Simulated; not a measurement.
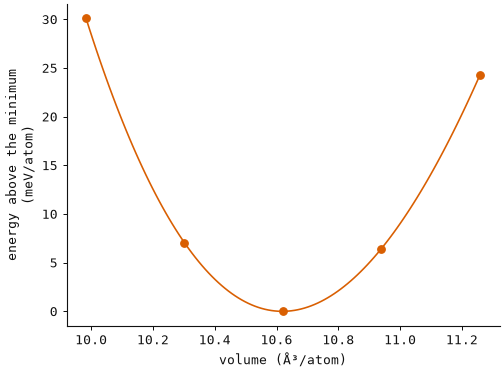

Plotted: energy above the minimum against volume for SiNi₂, space group P6_3/mmc (No. 194).

Structure:
```xyz
6
Lattice="3.8685 0.0000 0.0000 -1.9342 3.3502 0.0000 0.0000 0.0000 4.9170" Properties=species:S:1:pos:R:3 pbc="T T T"
Si    0.0000    2.2335    3.6877
Si    1.9342    1.1167    1.2292
Ni    0.0000    0.0000    0.0000
Ni    0.0000    0.0000    2.4585
Ni    0.0000    2.2335    1.2292
Ni    1.9342    1.1167    3.6877
```

Method: third-order Birch-Murnaghan fit to density functional energies at scaled volumes of the given relaxed cell, shape and atoms relaxed at each volume (as far as symmetry leaves them free); energies count from the fitted minimum; plane waves with PAW datasets, Γ-centred k mesh. Level: PBEsol, no spin polarisation.

wave cutoff 420 eV; k mesh 12×12×8; occupations Gaussian; smearing width 0.1 eV.

From this curve and the settings, what does the calculation give for the pressure at the same points?

The pressure falls from 16.12 GPa at volume 9.984 Å³/atom to −11.47 GPa at 11.258 Å³/atom, and changes sign near 10.62 Å³/atom.

| volume (Å³/atom) | pressure (GPa) |
| --- | --- |
| 9.984 | 16.12 |
| 10.302 | 7.37 |
| 10.621 | −0.01 |
| 10.939 | −6.23 |
| 11.258 | −11.47 |

Caveats: no spin polarisation, a magnetic state may lie lower.

Wall-clock times with 6 atoms in the input, where recorded: PBEsol fixed-volume relaxation (4 runs), 60 to 66 s each; PBEsol cell relaxation, 70 s. They ran on one thread of Arm Neoverse V2. Launch command: `dft run input.yaml --threads 1 --pin off --max-ram 2560MiB --backend cpu --events-out ev --progress --plain --runs-dir out`. Each time covers all that its run computed. The hosts were shared with other jobs. The program was a development build.
